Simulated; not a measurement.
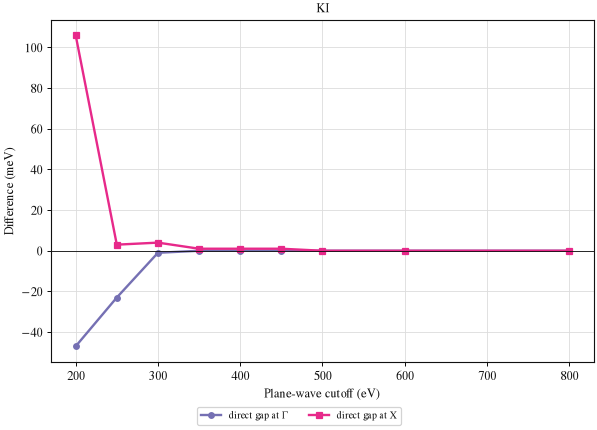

Gaps of rocksalt KI, space group Fm-3m, 2 atoms in the primitive cell (cubic a = 7.066 Å) as the plane-wave cutoff is raised, all else fixed. The plot shows differences from the last run. Method: PBE, built-in PAW, spin-orbit coupling, no magnetisation, 6×6×6 k mesh, Methfessel-Paxton smearing of 0.05 eV.

Question: How well are these gaps converged with the plane-wave cutoff?

Answer: The direct gap at Γ starts −47 meV from the last run and stays within 10 meV of it from 300 eV on. The direct gap at X starts +106 meV from the last run and stays within 10 meV of it from 250 eV on.

```csv
plane-wave cutoff,direct gap at Γ (eV),direct gap at X (eV)
200 eV,3.599,5.120
250 eV,3.623,5.017
300 eV,3.645,5.018
350 eV,3.646,5.015
400 eV,3.646,5.015
450 eV,3.646,5.015
500 eV,3.646,5.014
600 eV,3.646,5.014
800 eV,3.646,5.014
```

LDA, GGA and most meta-GGA functionals understate gaps.

Cost: 9 timed runs behind this took 0.9 to 4.4 s of wall time each (median 1.9 s), on 2 threads of Intel Xeon 6975P-C (Granite Rapids). The hosts were shared, and the program was a development build.
